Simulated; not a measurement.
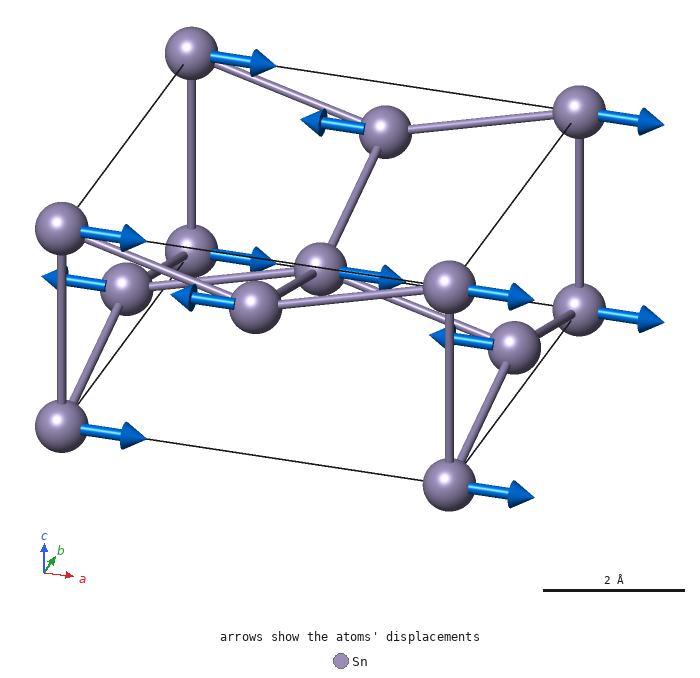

Lattice vibrations of crystalline Sn, space group I4₁/amd (No. 141), at the zone centre. The optical levels lie at 43, 130 (×2) cm⁻¹. One mode is drawn. The blue arrows are the displacements of the atoms (eigenvector over the root of the mass), of arbitrary overall length and sign. The picture is a ball-and-stick view of the conventional cell (2 times the calculation's cell), seen from a free direction. Lengths and directions refer to the drawn axes.

Level of theory: DFT PBEsol, scalar-relativistic, plane waves, PAW. Set-up: plane-wave cutoff 420 eV; k-point mesh 14 × 14 × 14; occupations fermi dirac; smearing width 0.15 eV; no spin polarisation.

The frequencies depend somewhat on the k-mesh and the smearing.

Which of these frequencies is the drawn mode's?

The level at 130 cm⁻¹. This is the E_g mode (doubly degenerate; one member of the set is drawn), the highest optical level, Raman-active by symmetry. All motion is along a; atoms of one kind move against one another, with no net shift of their sublattice.

Run time: the PBEsol phonon run behind this took 90 s of wall time on one thread of Arm Neoverse V2, with a peak memory of 1.5 GiB. Command: `dft run input.yaml --threads 1 --pin off --max-ram 4096MiB --backend cpu --events-out ev --progress --plain --runs-dir out`. The host was shared with other jobs. The program was a development build.
